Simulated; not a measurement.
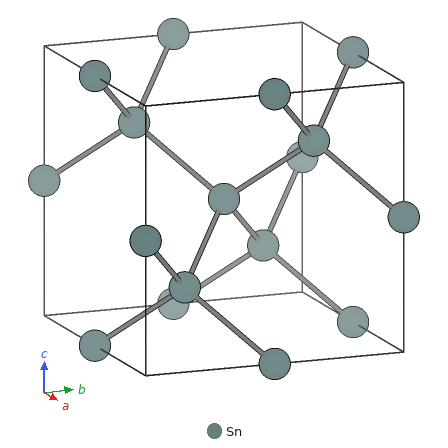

System: Sn, space group Fd-3m (No. 227). The picture shows the conventional cell.

The given structure:
```cif
data_structure
_symmetry_space_group_name_H-M 'P 1'
_symmetry_Int_Tables_number 1
_cell_length_a 4.6419
_cell_length_b 4.6419
_cell_length_c 4.6419
_cell_angle_alpha 60.000
_cell_angle_beta 60.000
_cell_angle_gamma 60.000
_cell_volume 70.72
loop_
_atom_site_label
_atom_site_type_symbol
_atom_site_fract_x
_atom_site_fract_y
_atom_site_fract_z
_atom_site_occupancy
Sn1 Sn 0.00000 0.00000 0.00000 1
Sn2 Sn 0.25000 0.25000 0.25000 1
```

Computed with an electronic-structure code: elements put in turn on all sites of one element of the given relaxed cell, each crystal relaxed again keeping its symmetry; energy over elements is per atom, over the elements' standard states; plane waves with PAW datasets, Γ-centred k mesh; energies extrapolated to zero smearing. Level: r2SCAN, no spin-orbit coupling.

wave cutoff 500 eV.

Crystals with magnetic elements were run with spin.

Describe the result: the formation energies of the crystals made by putting other elements on the sites of Sn. The cases: Ir; C; Ru; Co; Ge; Pb.

The lowest is Ge; the next, C, is 0.11 eV/atom higher.

```json
{"element in place of Sn": "Ir", "formation energy (eV/atom)": "1.02", "volume per atom (Å³)": "21.07"}
{"element in place of Sn": "C", "formation energy (eV/atom)": "0.11", "volume per atom (Å³)": "5.64"}
{"element in place of Sn": "Ru", "formation energy (eV/atom)": "1.16", "volume per atom (Å³)": "19.83"}
{"element in place of Sn": "Co", "formation energy (eV/atom)": "1.35", "volume per atom (Å³)": "15.96"}
{"element in place of Sn": "Ge", "formation energy (eV/atom)": "0.00", "volume per atom (Å³)": "22.83"}
{"element in place of Sn": "Pb", "formation energy (eV/atom)": "0.18", "volume per atom (Å³)": "42.09"}
```

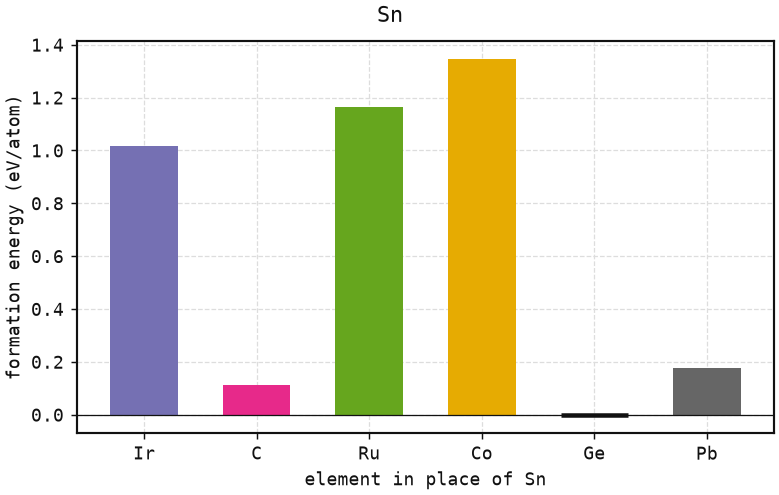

Keep in mind: a crossing between the sampled k points may be missed; state may not be the lowest.

Timing: 7 timed runs behind this (r2SCAN cell relaxation; inputs of 2 atoms) needed 1.7 to 40 s of wall time each (median 14 s), on one thread of AMD EPYC 9R45 (Zen 5) or Arm Neoverse V2. Launch command: `dft run input.yaml --threads 1 --pin off --max-ram 2560MiB --backend cpu --events-out ev --progress --plain --runs-dir out`. The hosts were shared, so the times are rough. The program was a development build.
